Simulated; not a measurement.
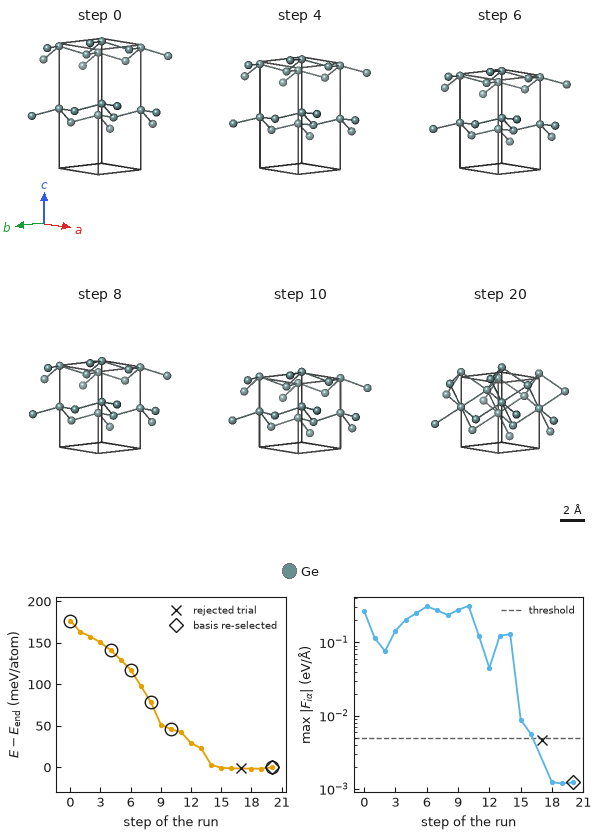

Frames of a relaxation of solid Ge (set up in P6_3mc), marked on the history of the run. Style: ball-and-stick. Shown: the cell of the calculation, from a free direction.

Theory: DFT r2SCAN, scalar-relativistic, plane waves, PAW.

Input file:
```yaml
crystal:
  lattice:
    - [4.0504045371, 0.0, 0.0]
    - [-2.0252022686, 3.5077532247, 0.0]
    - [0.0, 0.0, 10.993359]
  atoms:
    - { symbol: Ge, position: [0.0, 0.0, 0.977452] }
    - { symbol: Ge, position: [0.0, 0.0, 0.477452] }
    - { symbol: Ge, position: [0.33333333, 0.66666667, 0.914848] }
    - { symbol: Ge, position: [0.66666667, 0.33333333, 0.414848] }
basis:
  ecutwfc: 500
kpoints:
  mp_grid: { grid: [12, 12, 4] }
hamiltonian:
  xc: r2scan
scf:
  occupations: { method: gaussian, width: 0.1 }
output:
  forces: true
  stress: true
  eigenvalues: true
  write_density: true
  write_potential: true
  elf: true
  volumetric_format: npy
relax:
  adjacent_minimum: "off"
  f_tol: 0.005
  max_steps: 80
  cell: { stress_tol: 0.05 }
```

Run as
```bash
dft run input.yaml --threads 2 --pin off --max-ram 5120MiB --backend cpu --events-out ev --progress --plain --runs-dir out
```

Describe the path.

Answer. The largest moves relative to the cell, 0.57 Å, are those of Ge1, Ge2, Ge3 and Ge4. Ge2 goes along +c. The drawn cell changes as follows: a = b 4.050 → 3.858 Å (−4.7 %), c 10.993 → 6.169 Å (−43.9 %); the volume changes by −49.1 %. Near-neighbour distances that change, for instance: Ge1–Ge4 5.347 → 2.716 Å, Ge1–Ge3 2.438 → 2.703 Å. New near contacts form, among them: Ge1–Ge4 (5.35 → 2.72 Å), Ge2–Ge3 (5.35 → 2.72 Å). Bond angles that change, for instance: Ge3–Ge1–Ge3 112.4° → 91.1°. The space group, which depends on the tolerance, stays P6_3mc (No. 186). The energy falls by 177 meV per atom in 18 accepted moves (20 points after the start). The largest force component goes from 0.27 to 0.0012 eV/Å. The pressure goes from −1.81 to −0.03 GPa. The line search rejected the trial step at point 17 of the run, counted from 0. At 1 point the geometry stayed and the basis and grid were re-selected for the new cell (energy shift of 1.5 meV per atom at most each time). Energy changes below include the shifts from bases selected anew. From step 0 to 4: volume −18.3 %, energy −35.6 meV per atom. From step 4 to 6: Ge atoms move most (0.03 Å), volume −11.7 %, energy −23.6 meV per atom. From step 6 to 8: Ge atoms move most (0.09 Å), volume −12.0 %, energy −39.0 meV per atom. From step 8 to 10: Ge atoms move most (0.12 Å), volume −14.1 %, energy −32.8 meV per atom. From step 10 to 20: Ge atoms move most (0.34 Å), volume −6.6 %, energy −45.9 meV per atom.

```json
{"step": "0", "E − E(0), meV/atom": "0.00", "largest force component, eV/Å": "0.2672", "pressure, GPa": "-1.81", "volume, Å³/atom": "39.048", "note": ""}
{"step": "1", "E − E(0), meV/atom": "-13.69", "largest force component, eV/Å": "0.1147", "pressure, GPa": "-0.60", "volume, Å³/atom": "37.400", "note": ""}
{"step": "2", "E − E(0), meV/atom": "-19.22", "largest force component, eV/Å": "0.0759", "pressure, GPa": "0.06", "volume, Å³/atom": "35.855", "note": ""}
{"step": "3", "E − E(0), meV/atom": "-26.36", "largest force component, eV/Å": "0.1449", "pressure, GPa": "0.51", "volume, Å³/atom": "33.758", "note": ""}
{"step": "4", "E − E(0), meV/atom": "-35.64", "largest force component, eV/Å": "0.2045", "pressure, GPa": "0.65", "volume, Å³/atom": "31.894", "note": ""}
{"step": "5", "E − E(0), meV/atom": "-47.05", "largest force component, eV/Å": "0.2501", "pressure, GPa": "0.82", "volume, Å³/atom": "30.028", "note": ""}
{"step": "6", "E − E(0), meV/atom": "-59.23", "largest force component, eV/Å": "0.3084", "pressure, GPa": "1.08", "volume, Å³/atom": "28.168", "note": ""}
{"step": "7", "E − E(0), meV/atom": "-78.54", "largest force component, eV/Å": "0.2744", "pressure, GPa": "0.39", "volume, Å³/atom": "26.646", "note": ""}
{"step": "8", "E − E(0), meV/atom": "-98.22", "largest force component, eV/Å": "0.2361", "pressure, GPa": "0.39", "volume, Å³/atom": "24.786", "note": ""}
{"step": "9", "E − E(0), meV/atom": "-125.36", "largest force component, eV/Å": "0.2756", "pressure, GPa": "0.07", "volume, Å³/atom": "23.116", "note": ""}
{"step": "10", "E − E(0), meV/atom": "-131.05", "largest force component, eV/Å": "0.3156", "pressure, GPa": "2.04", "volume, Å³/atom": "21.296", "note": ""}
{"step": "11", "E − E(0), meV/atom": "-134.34", "largest force component, eV/Å": "0.1222", "pressure, GPa": "-3.57", "volume, Å³/atom": "22.393", "note": ""}
{"step": "12", "E − E(0), meV/atom": "-147.63", "largest force component, eV/Å": "0.0447", "pressure, GPa": "-1.05", "volume, Å³/atom": "21.262", "note": ""}
{"step": "13", "E − E(0), meV/atom": "-154.04", "largest force component, eV/Å": "0.1232", "pressure, GPa": "-0.11", "volume, Å³/atom": "20.672", "note": ""}
{"step": "14", "E − E(0), meV/atom": "-173.84", "largest force component, eV/Å": "0.1289", "pressure, GPa": "1.26", "volume, Å³/atom": "19.677", "note": ""}
{"step": "15", "E − E(0), meV/atom": "-177.48", "largest force component, eV/Å": "0.0088", "pressure, GPa": "0.02", "volume, Å³/atom": "19.834", "note": ""}
{"step": "16", "E − E(0), meV/atom": "-178.17", "largest force component, eV/Å": "0.0056", "pressure, GPa": "-0.44", "volume, Å³/atom": "20.000", "note": ""}
{"step": "17", "E − E(0), meV/atom": "-177.38", "largest force component, eV/Å": "0.0046", "pressure, GPa": "0.97", "volume, Å³/atom": "19.660", "note": "rejected"}
{"step": "18", "E − E(0), meV/atom": "-178.47", "largest force component, eV/Å": "0.0012", "pressure, GPa": "0.12", "volume, Å³/atom": "19.858", "note": ""}
{"step": "19", "E − E(0), meV/atom": "-178.49", "largest force component, eV/Å": "0.0012", "pressure, GPa": "0.00", "volume, Å³/atom": "19.886", "note": ""}
{"step": "20", "E − E(0), meV/atom": "-176.96", "largest force component, eV/Å": "0.0012", "pressure, GPa": "-0.03", "volume, Å³/atom": "19.886", "note": "same geometry, new basis"}
```

Time and hardware: a run of the r2SCAN cell relaxation behind this (4 atoms in its input) took 2.7 min on 2 threads of AMD EPYC 9R45 (Zen 5), with a peak memory of 0.94 GiB. The host was shared, so the time is rough. The program was a development build.
